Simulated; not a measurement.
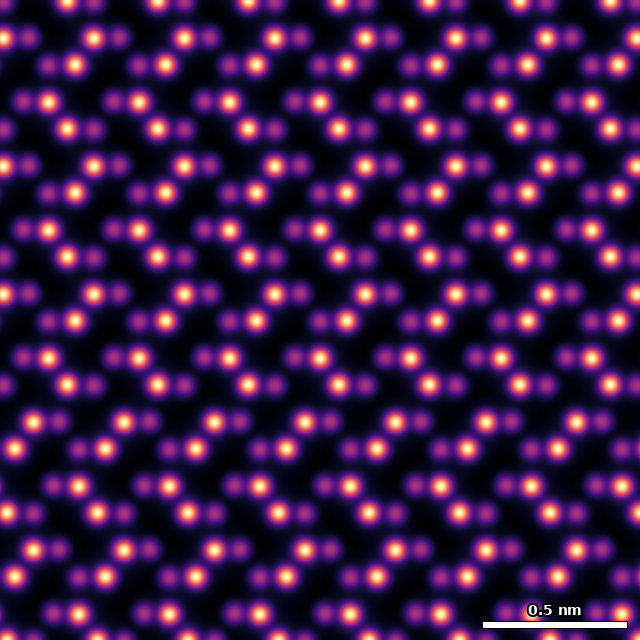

Z-contrast image of SiNi (P2_13, No. 198) along [110]. The image is simulated as a sum over atoms of Z^1.7, blurred by a 0.50 Å probe (no channelling). The probe carries 15 % of its weight in a tail 2.5 times as wide. The display is stretched by a gamma of 0.65; percentages refer to the linear signal.

One planar defect was built into the perfect crystal by geometry alone, without relaxation. Host structure: the input geometry of an electronic-structure calculation (not necessarily at equilibrium).

Where does the periodic pattern break, and how?

Answer. A planar fault (a stacking fault or antiphase boundary) runs horizontally about 14 Å below the top edge. The part above it is shifted along the boundary by 2/3 of the 3.18 Å repeat of the rows (2.1 Å to the right, the same as 1.1 Å to the left); both parts keep the same orientation.

The calculation behind this (8 atoms in its input) needed 14 s of wall time on 2 threads (processor not recorded). The program was a development build.
